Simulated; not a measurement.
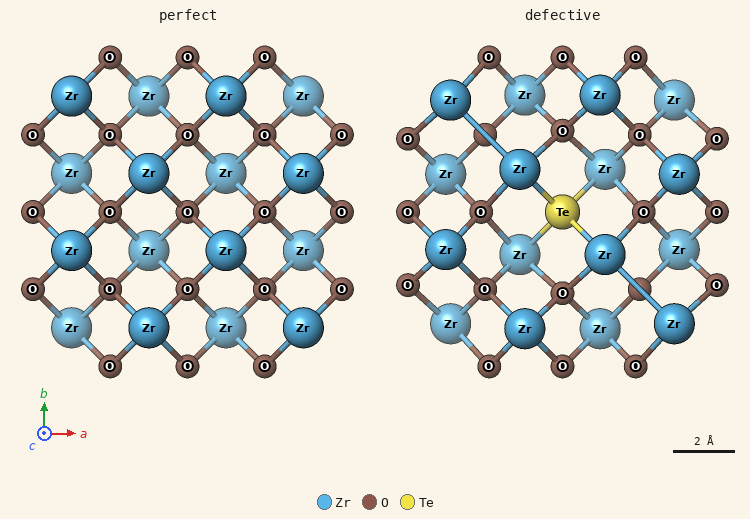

Left: perfect ZrO$_{2}$. Right: the same region with one point defect, after relaxing the atoms in a supercell of 24 sites. The picture is a ball-and-stick view of the atoms within 6.0 Å of one point, in a slice 3.4 Å thick across the line of sight, seen along the c axis.

The calculation used DFT, PBE, plane-wave PAW, default files, scalar-relativistic. Settings: plane-wave cutoff 420 eV; k-point mesh 3 × 3 × 3; occupations fermi dirac; smearing width 0.01 eV; no spin polarisation. The axes drawn are those of the host's conventional cell.

Question: Which defect is it?

Answer: An oxygen atom is replaced by tellurium.

The charge state of the cell is 0.

Question: How does the lattice respond?

Answer: In the host the O atom has 4 Zr at 2.20 Å, 6 O at 2.54 Å; the Te atom ends with 4 Zr at 2.42 Å, 6 O at 2.67 Å. Of the host's atoms, a zirconium atom moves furthest from its site, by 0.23 Å. Relaxing the atoms from the host's sites lowers the energy by 6.95 eV.

Limits of the set-up: the periodic images lie only 7.2 Å apart, so the values are limited by the cell's size.

Time and hardware: the run behind this (24 atoms in its input) needed 69 s (wall time) on one thread of Arm Neoverse V2. Command: `dft run input.yaml --threads 1 --pin off --max-ram 2560MiB --backend cpu --events-out ev --progress --plain --runs-dir out`. The machine was shared with other jobs. The program was a development build.
